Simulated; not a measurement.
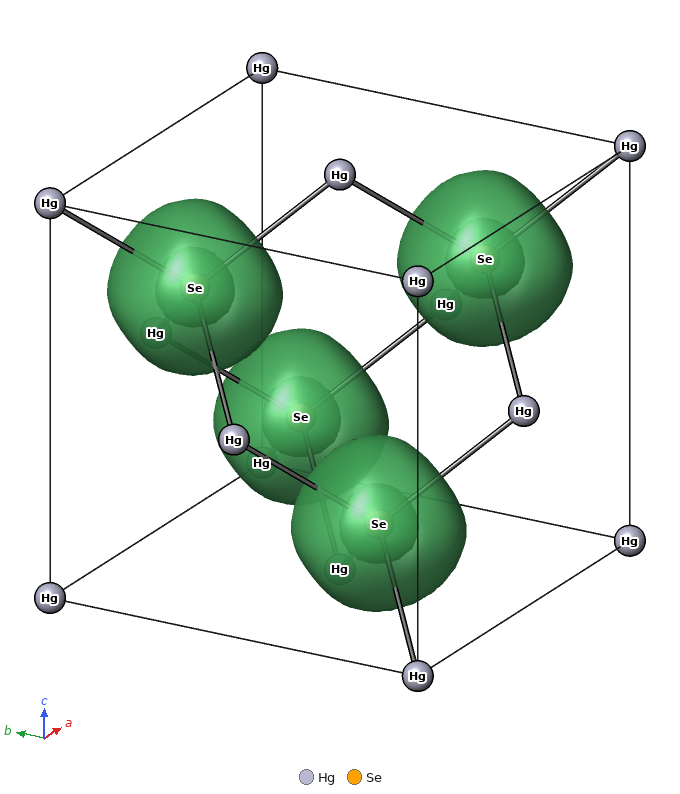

*HgSe. Isosurface of the ELF at 0.65 (green), seen at an oblique angle. Only the valence region is drawn (cores and ρ < 0.01 e/Å³ removed). Sticks mark near contacts.*

Space group F-43m.

Level of theory: Kohn-Sham DFT of a periodic cell, HISS, built-in PAW.

In a PAW calculation such maps are meaningful between the atoms, not at the nuclei.

**Identify the bonds, lone pairs and shells in this picture.**

At this value the surface marks out four regions wrapped around Se (the valence shell of each), counted in one cell of 8 atoms. Any copies at cell faces, edges or corners count once. Along the contacts the grid gives the following. Hg–Se (2.63 Å): the ELF is about 0.35 at the midpoint and 0.20 at its lowest between the atoms.

Time and hardware: the HISS single point behind this (2 atoms in its input) took 19 s of wall time on 2 threads of Intel Xeon Platinum 8375C (Ice Lake). The host was shared, so the time is rough. The program was a development build.
